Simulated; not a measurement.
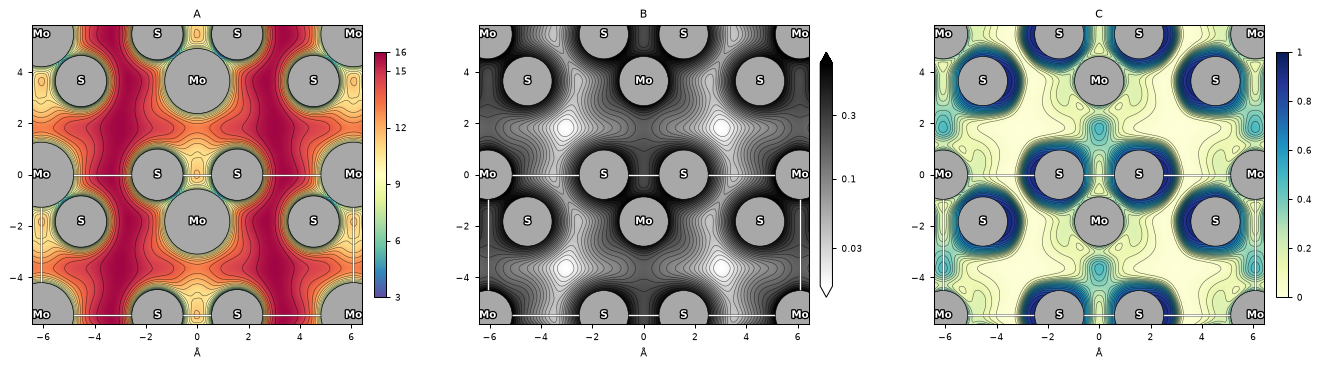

MoS2: 3 fields on the (110) plane of the conventional cell, with unlabelled colour scales. Grey discs cover the atomic cores.

Space group P6₃/mmc; a cell that goes back to a database of computed crystals (as listed there, or changed since), not necessarily the ambient phase; computed pressure about 3 GPa in this cell; computed without spin polarisation.

These are results of DFT r2SCAN, scalar-relativistic, plane waves, PAW, not measurements.

Question: The panels show electron localisation function, electrostatic potential energy of an electron and valence pseudo-density in some order. Assign them.

Answer: Panel A: electrostatic potential energy of an electron (low next to the atoms, rising into the space between them). Panel B: valence pseudo-density. Panel C: electron localisation function. From the grid: Mo–S (2.40 Å): ρ at the midpoint is about 0.62 e/Å³; the ELF peaks at about 0.85 in the valence shell of S, 0.8 Å from its nucleus, and is about 0.45 at the midpoint.

Cost: the run behind this (6 atoms in its input) took 12 min of wall time on one thread of Arm Neoverse V1, with a peak memory of 0.91 GiB. Command: `dft run input.yaml --threads 1 --pin off --max-ram 2560MiB --backend cpu --events-out ev --progress --plain --runs-dir out`. The host was shared, and the program was a development build.
